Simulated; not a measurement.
SiC (space group P6_3mc, No. 186): coordinates from a relaxation with DFT, LDA, plane waves, PAW.

```
Si C
1.0
     3.05637    0.00000    0.00000
    -1.52818    2.64689    0.00000
     0.00000    0.00000    5.01584
Si C
2 2
Direct
  0.33333 0.66667 0.49959
  0.66667 0.33333 0.99959
  0.33333 0.66667 0.87541
  0.66667 0.33333 0.37541
```

Bonds are taken as C–Si below 2.1 Å; no other contact counts. The graph is simplified in the usual way: terminal and isolated atoms are pruned, two-connected atoms become edges.

What net does this leave?

The result is a uninodal 4-connected, three-periodic net: Si and C are 4-connected nodes. It is the lon net, known from lonsdaleite, wurtzite and tridymite. It is a single net, without interpenetration.

| node | links | point symbol | coordination sequence |
| --- | --- | --- | --- |
| Si and C | 4 | 6^6 | 4 12 25 44 67 96 130 170 |

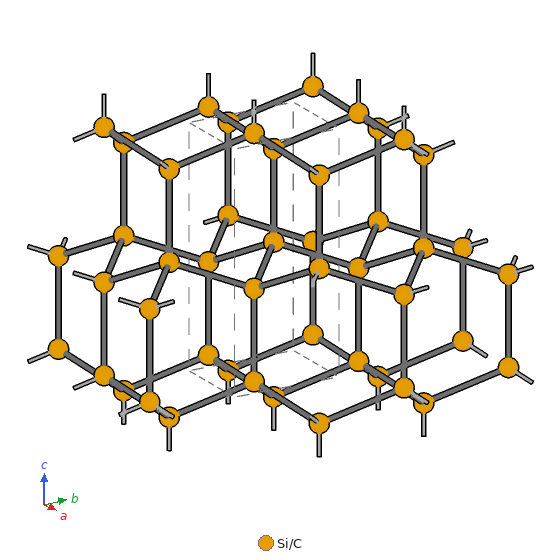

Nodes are coloured by topological kind. Edges to nodes outside the piece are drawn as stubs.

Cost: the LDA relaxation behind this (4 atoms in its input) took 7.9 s of wall time on 2 threads of AMD EPYC 7R13 (Zen 3), with a peak memory of 0.4 GiB. The host was shared, so the time is rough. The program was a development build.
